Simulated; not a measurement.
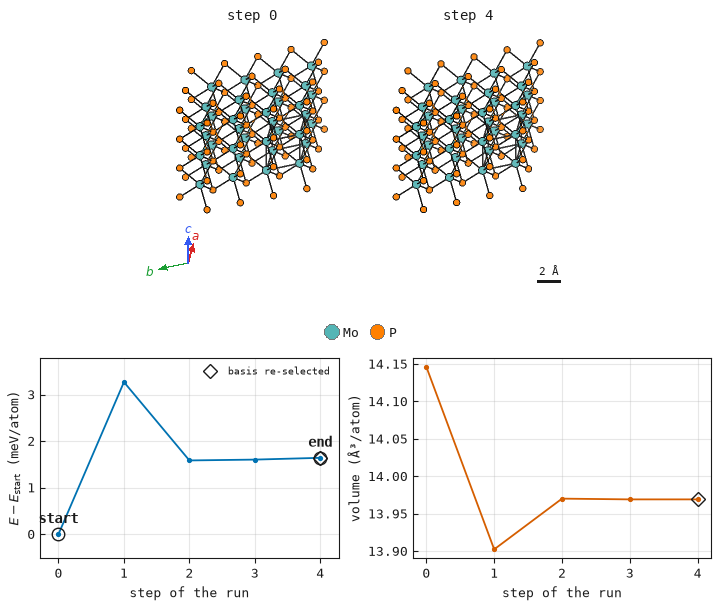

First and last geometry of a relaxation of crystalline MoP (set up in P-6m2), with the history of the run. Style: ball-and-stick. Shown: the cell of the calculation, repeated 2 × 3 × 2 with one cell outlined, from a free direction.

Case: relaxed at 3 GPa.

Theory: DFT PBEsol, scalar-relativistic, plane waves, PAW. Settings: plane-wave cutoff 420 eV; k-point mesh 18 × 18 × 14; occupations fermi dirac; smearing width 0.15 eV; target pressure 3 GPa; no spin polarisation; cell and atoms relaxed; force threshold 0.001 eV/Å; at most 60 steps.

**Did the run converge, and what did it change?**

It converged. The atoms keep their places relative to the cell (all moves are under 0.005 Å). The volume changes by −1.3 %, with a = b 3.209 → 3.193 Å (−0.5 %), c 3.172 → 3.164 Å (−0.2 %). Among the contacts that change: Mo–P 2.439 → 2.429 Å. The space group stays P-6m2 (No. 187). The energy rises by 1.6 meV per atom in 3 accepted moves (4 points after the start). With the target pressure of 3 GPa, the enthalpy E + pV changes by −1.7 meV per atom. All forces vanish by symmetry, so only the cell relaxes. Pressure: 0.00 GPa at the start and 3.00 GPa at the end. The SCF was repeated once at an unchanged geometry on a basis and grid sized afresh for the cell, which shifted the energy by less than 0.05 meV per atom at most.

```tsv
step	E − E(0), meV/atom	pressure, GPa	volume, Å³/atom	note
0	0.00	0.00	14.146	
1	3.27	3.98	13.902	
2	1.58	3.00	13.970	
3	1.60	3.00	13.969	
4	1.64	3.00	13.969	same geometry, new basis
```

Time and hardware: the PBEsol cell relaxation behind this (2 atoms in its input) took 93 s (wall time) on one thread of Intel Xeon Platinum 8259CL (Skylake/Cascade Lake), with a peak memory of 0.52 GiB. The command was `dft run input.yaml --threads 1 --pin off --max-ram 3072MiB --backend cpu --events-out ev --progress --plain --runs-dir out`. The host was shared, so the time is rough. The program was a development build.
